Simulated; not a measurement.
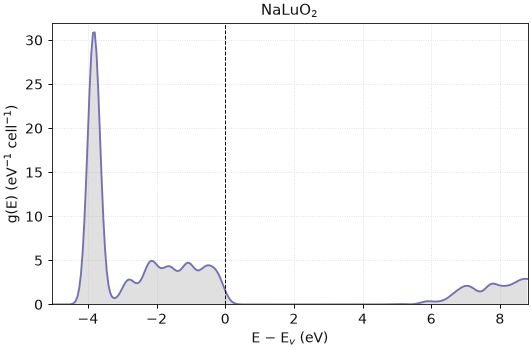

Density of states. Energies are counted from the top of the valence band. The curve is built from the levels of the k mesh with Gaussians 0.4 eV wide, which also blur the band edges.

System: NaLuO2, space group R-3m (No. 166), 4 atoms in the cell, hydrostatic strain +3.6%.

```cif
data_structure
_symmetry_space_group_name_H-M 'P 1'
_symmetry_Int_Tables_number 1
_cell_length_a 6.0149
_cell_length_b 6.0149
_cell_length_c 6.0149
_cell_angle_alpha 33.204
_cell_angle_beta 33.204
_cell_angle_gamma 33.204
_cell_volume 58.10
loop_
_atom_site_label
_atom_site_type_symbol
_atom_site_fract_x
_atom_site_fract_y
_atom_site_fract_z
_atom_site_occupancy
Na1 Na 0.00000 0.00000 0.00000 1
Lu1 Lu 0.50000 0.50000 0.50000 1
O1 O 0.23328 0.23328 0.23328 1
O2 O 0.76672 0.76672 0.76672 1
```

Method: DFT, HSE06, plane waves, PAW, no spin polarisation, 6×6×6 k mesh.

### Metal or insulator, going by the density of states?

There is a gap; over the k points computed it is 4.82 eV (direct among those points).

### How wide is the upper valence band?

The upper group of valence states starts about 4.0 eV under the valence-band top, with a gap beneath it; it holds about 26 electrons a cell.

The cell is at −8 GPa in this functional. Spin-orbit coupling is left out, which matters for Lu.

Cost: the HSE06 single point behind this (4 atoms in its input) needed 94 s (wall time) on 4 threads of Arm Neoverse V1, with a peak memory of 2.6 GiB. Command: `dft run input.yaml --threads 4 --pin off --max-ram 4608MiB --backend cpu --events-out ev --progress --plain --runs-dir out`. The host was shared, and the program was a development build.
